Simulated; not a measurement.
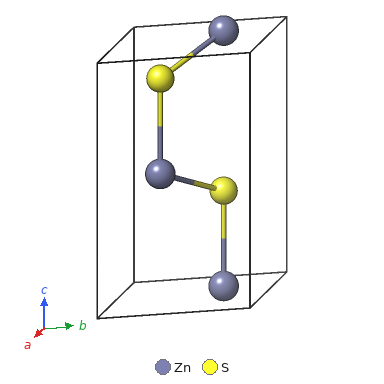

System: ZnS, space group P6_3mc (No. 186). The picture shows the conventional cell.

Input of the run:
```
crystal:
  lattice:
    - [3.7089939137, 0.0, 0.0]
    - [-1.8544969568, 3.2120829518, 0.0]
    - [0.0, 0.0, 6.101872323]
  atoms:
    - { symbol: Zn, position: [0.3333333333, 0.6666666667, 0.0058263464] }
    - { symbol: Zn, position: [0.6666666667, 0.3333333333, 0.5058263464] }
    - { symbol: S, position: [0.3333333333, 0.6666666667, 0.3791736536] }
    - { symbol: S, position: [0.6666666667, 0.3333333333, 0.8791736536] }
basis:
  ecutwfc: 420
kpoints:
  mp_grid: { grid: [12, 12, 6] }
hamiltonian:
  xc: pbesol
scf:
  occupations: { method: fixed }
output:
  eigenvalues: true
phonons:
  method: dfpt
  dielectric: true
  rigid_motions: translations
  eigenvectors: true
```

Run as:
```bash
dft run input.yaml --threads 1 --pin off --max-ram 3072MiB --backend cpu --events-out ev --progress --plain --runs-dir out
```

Calculation: optical phonons of an insulator on the approach to the zone centre along x, y and z with the field of polar modes, imaginary frequencies are negative; plane waves with PAW datasets. Level: PBEsol, no spin polarisation.

wave cutoff 420 eV; k mesh 12×12×6; occupations fixed; pressure 5 GPa.

Predict the polar optical modes, transverse and longitudinal, for each direction of approach to the zone centre.

Along x the polar lines lie at 306.9, 309.0, 360.2 cm⁻¹; along y the polar lines lie at 306.9, 309.0, 360.2 cm⁻¹; along z the polar lines lie at 309.0, 362.9 cm⁻¹ (lines above 2 % of the strongest).

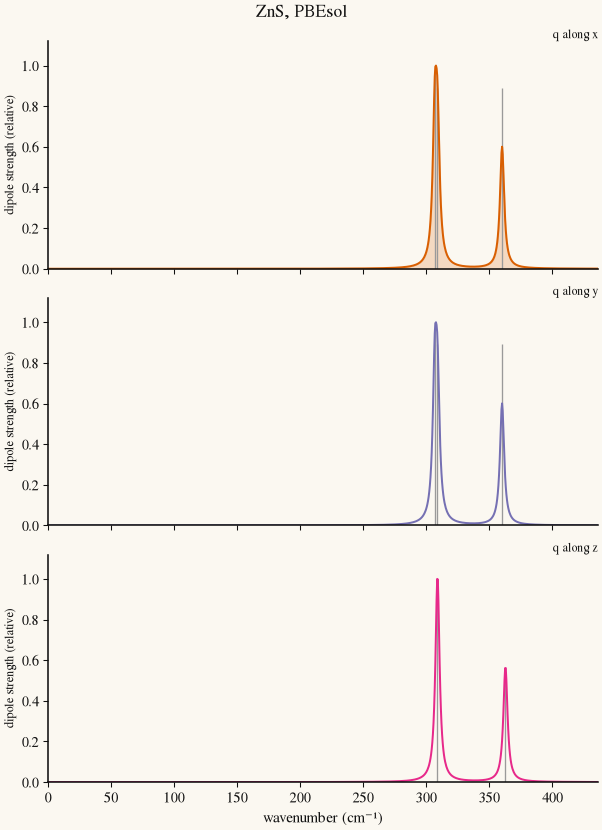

Lines are broadened by Lorentzians of 4 cm⁻¹ full width; each panel is scaled to its strongest line.

Note: response not fully shown to be converged on the k mesh.

Cost: a run of the PBEsol phonon calculation behind this took 6.4 min (wall time) on one thread of Arm Neoverse V2, with a peak memory of 1.8 GiB. The host was shared, so the time is rough. The program was a development build.
